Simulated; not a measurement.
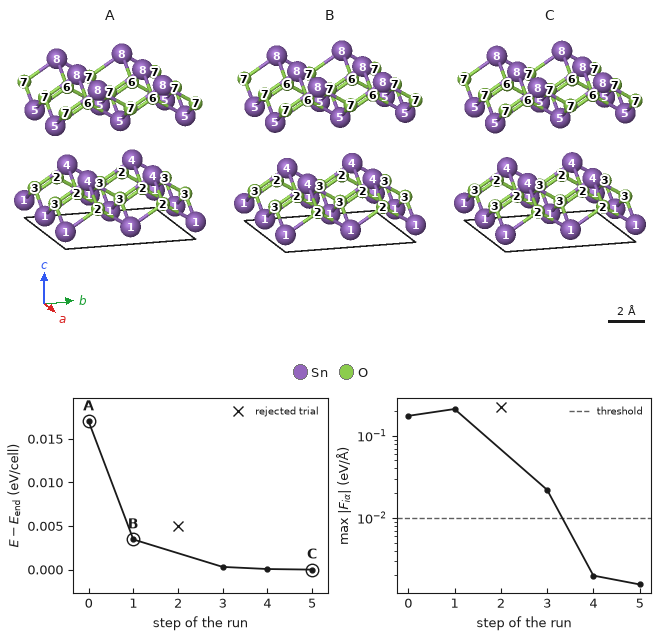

Frames of a constrained relaxation of a slab of composition SnO, marked on the history of the run. The picture is a ball-and-stick view of the 2 × 2 repeat of the cell, outlined in the plane, without the vacuum, seen slightly off an axis.

Case: bilayer, upper layer shifted by (0.5, 0).

The calculation used DFT PBE+D3(BJ), scalar-relativistic, plane waves, PAW.

Input file:
```yaml
crystal:
  lattice:
    - [3.8206509696, 5.3778e-06, 0.0]
    - [-5.2408e-06, 3.8206509696, 0.0]
    - [0.0, 0.0, 42.05601803]
  atoms:
    - { symbol: Sn, position: [0.9998505585, 0.9998505585, 0.4045557641] }
    - { symbol: O, position: [0.9998515594, 0.4998511063, 0.4326611782] }
    - { symbol: O, position: [0.4998511063, 0.9998515594, 0.4326611782] }
    - { symbol: Sn, position: [0.4998494575, 0.4998494575, 0.4607666137] }
    - { symbol: Sn, position: [0.4998505585, 0.9998505585, 0.5392333863] }
    - { symbol: O, position: [0.4998515594, 0.4998511063, 0.5673388004] }
    - { symbol: O, position: [0.9998511063, 0.9998515594, 0.5673388004] }
    - { symbol: Sn, position: [0.9998494575, 0.4998494575, 0.5954442359] }
  periodic: [true, true, false]
basis:
  ecutwfc: 420
kpoints:
  mp_grid: { grid: [6, 6, 1] }
  band_path:
    path:
      - [0, 0, 0]
      - [0.5, 0, 0]
      - [0.5, 0.5, 0]
      - [0, 0.5, 0]
      - [0, 0, 0]
      - [0.5, 0.5, 0]
    npoints: 8
hamiltonian:
  xc: pbe
  dispersion: d3bj
scf:
  occupations: { method: gaussian, width: 0.02 }
output:
  forces: true
  stress: true
  eigenvalues: true
  write_density: true
  write_potential: true
  elf: true
  volumetric_format: npy
relax:
  adjacent_minimum: "off"
  f_tol: 0.01
  max_steps: 50
  constraints: [{ sites: [0, 4], fix: xy }]
```

Launched with:
```bash
dft run input.yaml --threads 2 --pin off --max-ram 5120MiB --backend cpu --events-out ev --progress --plain --runs-dir out
```

### Describe the path.

After 4 accepted moves (5 points after the start) the energy has fallen by 17.0 meV per cell of the calculation. Largest force component: 0.17 eV/Å at the start, 0.0015 eV/Å at the end. The line search rejected the trial step at point 2 of the run, counted from 0. The largest moves relative to the structure's centre, 0.16 Å, are those of Sn4 and Sn5. Sn5 goes along the normal (+c). By element the largest moves are Sn 0.16 Å, O 0.16 Å. The cell stays as it was. The run took 3.6 min on 2 threads of AMD EPYC 7R43 64-Core Processor (Zen 3), with other jobs on the host, peak memory 1.3 GiB. From step 0 to 1: Sn atoms move most (0.19 Å), energy −13.5 meV per cell of the calculation. From step 1 to 5: Sn atoms move most (0.04 Å), energy −3.5 meV per cell of the calculation.
